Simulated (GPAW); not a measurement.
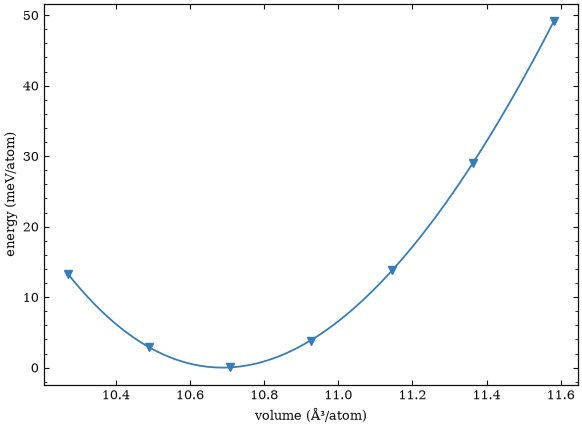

The figure shows the energy against volume for CoSi, space group P2_13 (No. 198).

The given structure:
```
Co Si
1.0
     4.43800    0.00000    0.00000
     0.00000    4.43800    0.00000
     0.00000    0.00000    4.43800
Co Si
4 4
Direct
  0.86000 0.64000 0.36000
  0.64000 0.36000 0.86000
  0.36000 0.86000 0.64000
  0.14000 0.14000 0.14000
  0.15700 0.34300 0.65700
  0.34300 0.65700 0.15700
  0.65700 0.15700 0.34300
  0.84300 0.84300 0.84300
```

Method: PAW DFT in plane waves, on a grid or in atomic orbitals, collinear spins; energies at scaled volumes of the given cell, shape and fractions fixed, counted from the fit's minimum, third-order Birch-Murnaghan fit (GPAW 26.7.0). Level: PBEsol, collinear spin.

- k mesh: 4×4×4
- occupations: Fermi–Dirac
- smearing width: 0.05 eV
- potentials: PAW data sets made by gpaw setup for the functional
- wave cutoff: 600 eV
- program settings: basis pw

This calculation gives: equilibrium volume 10.69 Å³/atom and bulk modulus 244 GPa.

Now the level changes from PBEsol to BLYP. How do these quantities change?

The equilibrium volume rises from 10.69 to 11.46 Å³/atom (+7.2 %) and the bulk modulus falls from 244 to 194 GPa (−20 %).

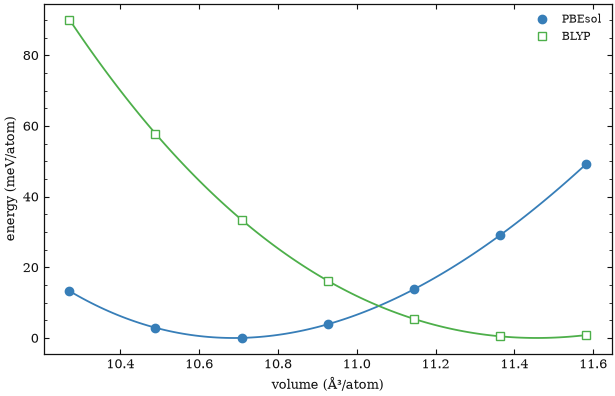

The two results together.

For both, limits of the calculation: the atomic fractions, and in a volume scan the shape, are frozen while scaling, which makes layered, chain and framework solids too stiff.

V0 and the bulk modulus come from third-order Birch–Murnaghan fits.

Wall-clock times with 8 atoms in the input: BLYP equation of state, 15 min; PBEsol equation of state, 19 min. They ran on one thread of Arm Neoverse V1. This isn't a like-for-like benchmark. The hosts were shared with other jobs.
